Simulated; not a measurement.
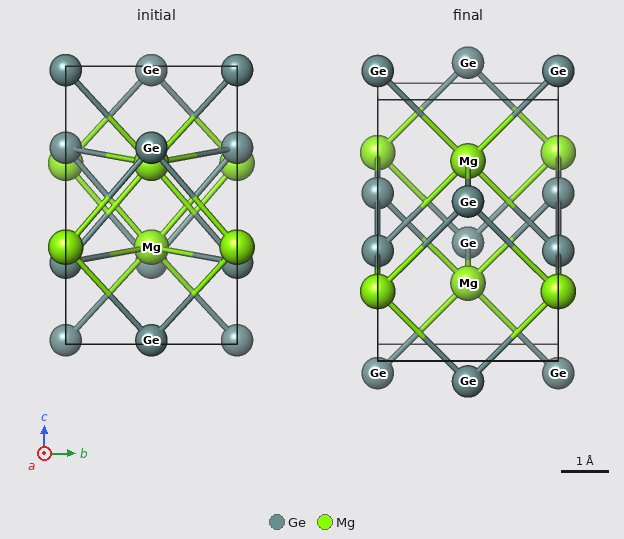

The structure of a crystal of MgGe₂ (set up in C2/m) before (left) and after (right) a relaxation, at one scale.

Style: ball-and-stick. Shown: the conventional cell (2 times the calculation's cell), along the a axis. Lengths and directions refer to the drawn axes.

The run lets cell and atoms move.

The calculation used Kohn-Sham DFT of a periodic cell, PBE, built-in PAW.

Input
```yaml
crystal:
  lattice:
    - [5.521485, -1.849846, 0.0]
    - [5.521485, 1.849846, 0.0]
    - [-3.217625, 0.0, 6.007774]
  atoms:
    - { symbol: Ge, position: [0.529234, 0.529234, 0.293621] }
    - { symbol: Ge, position: [0.470766, 0.470766, 0.706379] }
    - { symbol: Ge, position: [0.88039, 0.88039, 0.98544] }
    - { symbol: Ge, position: [0.11961, 0.11961, 0.01456] }
    - { symbol: Mg, position: [0.815286, 0.815286, 0.349253] }
    - { symbol: Mg, position: [0.184714, 0.184714, 0.650747] }
hamiltonian:
  xc: pbe
  pseudopotentials: { kind: paw }
kpoints:
  mp_grid: { grid: [8, 8, 5] }
scf:
  occupations: { method: fermi_dirac, width: 0.05 }
output:
  forces: true
  stress: true
  eigenvalues: true
relax:
  f_tol: 0.01
  max_steps: 40
  cell: { stress_tol: 0.05 }
```

Launched with:
```bash
dft run input.yaml --threads 2 --pin off --max-ram 5632MiB --backend cpu --events-out ev --progress --plain --runs-dir out
```

What changed between the two?

The largest moves relative to the cell, 0.71 Å, are those of Ge atoms. By element the largest moves are Ge 0.71 Å, Mg 0.67 Å. The volume changes by +3.7 %, with a 11.043 → 11.820 Å (+7.0 %), b 3.700 → 3.899 Å (+5.4 %), c 6.815 → 6.711 Å (−1.5 %), β 118.2° → 124.6°. Near-neighbour distances that change, for instance: Ge–Ge 3.169 → 2.532 Å, Ge–Mg 3.161 → 3.766 Å, Ge–Ge 2.697 → 2.535 Å, Ge–Mg 2.999 → 2.896 Å. New near contacts form, among them: Ge–Ge (3.17 → 2.53 Å). Among the angles between lasting bonds that change: Ge–Mg–Ge 124.4° → 179.9°, Ge–Ge–Mg 126.9° → 168.3°, Ge–Mg–Ge 115.7° → 83.9°. The space group stays C2/m (No. 12). The energy falls by 43.7 meV per atom in 15 accepted moves (19 points after the start). The largest force component goes from 0.12 to 0.0033 eV/Å. Pressure: −0.37 GPa at the start and −0.02 GPa at the end. The line search rejected the trial steps at points 2, 5 of the run, counted from 0. The SCF was repeated twice at an unchanged geometry on a basis and grid sized afresh for the cell, which shifted the energy by 0.4 meV per atom at most.

Cost: a run of the PBE cell relaxation behind this (6 atoms in its input) needed 4.7 min of wall time on 2 threads of Arm Neoverse V2, with a peak memory of 0.7 GiB. The host was shared, and the program was a development build.
